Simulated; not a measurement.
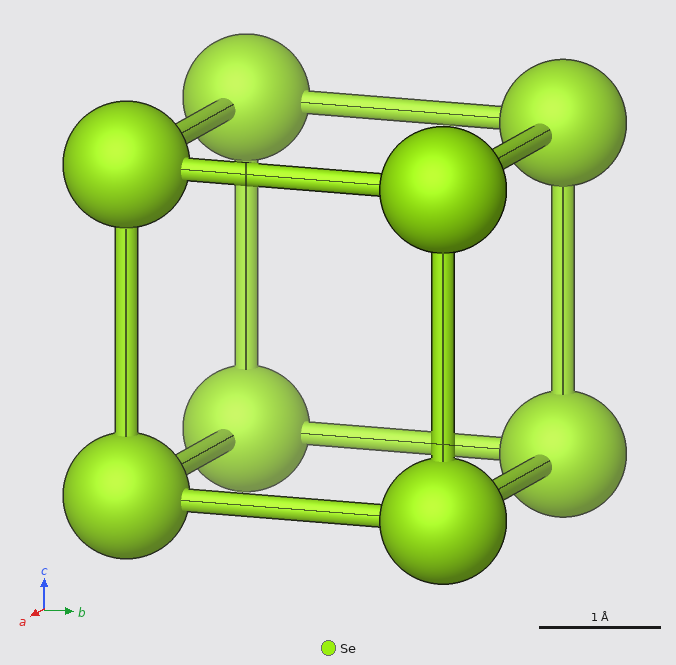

Ball-and-stick drawing of the structure, looking slightly off an axis. Thin lines show the conventional unit cell, with boundary atoms drawn in all their periodic places.

> How many atoms make up the cell?

1 (selenium), counting shared atoms by their share.

> Which of the Bravais lattices applies?

Primitive cubic.

> What space-group symmetry does the structure have?

Pm-3m (No. 221), with Se on 1a.

> Structure type?

Simple cubic (α-Po type).

> What is the topology of the bonding, in broad terms?

The bonds build a three-dimensional framework.

The model was built from a structure listed in the Materials Project. Earlier steps of the study may have refined or changed the cell and positions. It was the input of a calculation with the program.

Timing: the run behind this needed 5.8 s of wall time on one thread (processor not recorded). The program was a development build.
